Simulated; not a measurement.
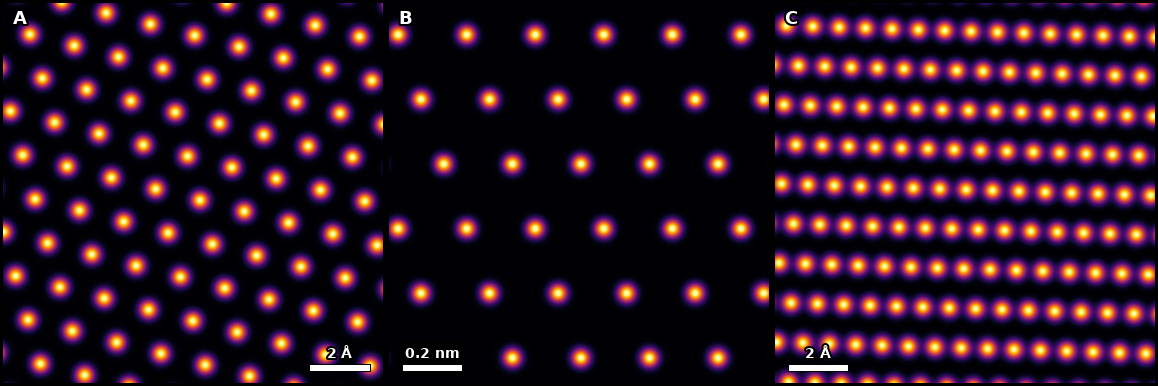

Three views of Ir (Fm-3m, No. 225) along different zone axes. Simulation: incoherent imaging, intensity Z^1.7 per atom, probe width 0.50 Å, thin sample. Atomic positions: the geometry relaxed with DFT PBEsol, scalar-relativistic, plane waves, PAW.

```
Ir
1.0
     3.83035    0.00000    0.00000
     0.00000    3.83035    0.00000
     0.00000    0.00000    3.83035
Ir
4
Direct
  0.00000 0.00000 0.00000
  0.00000 0.50000 0.50000
  0.50000 0.00000 0.50000
  0.50000 0.50000 0.00000
```

Q: Match the panels to the zone axes [110], [111] and [221].

A is [111]: projected cell 1.56 × 1.56 Å, 120°, plane group p6mm. B is [110]: projected cell 2.35 × 2.35 Å, 109°, plane group c2mm. C is [221]: projected cell 0.90 × 1.43 Å, 108°, plane group c2mm.

Cost: the PBEsol cell relaxation behind this needed 4.9 s of wall time on one thread (processor not recorded). The program was a development build.
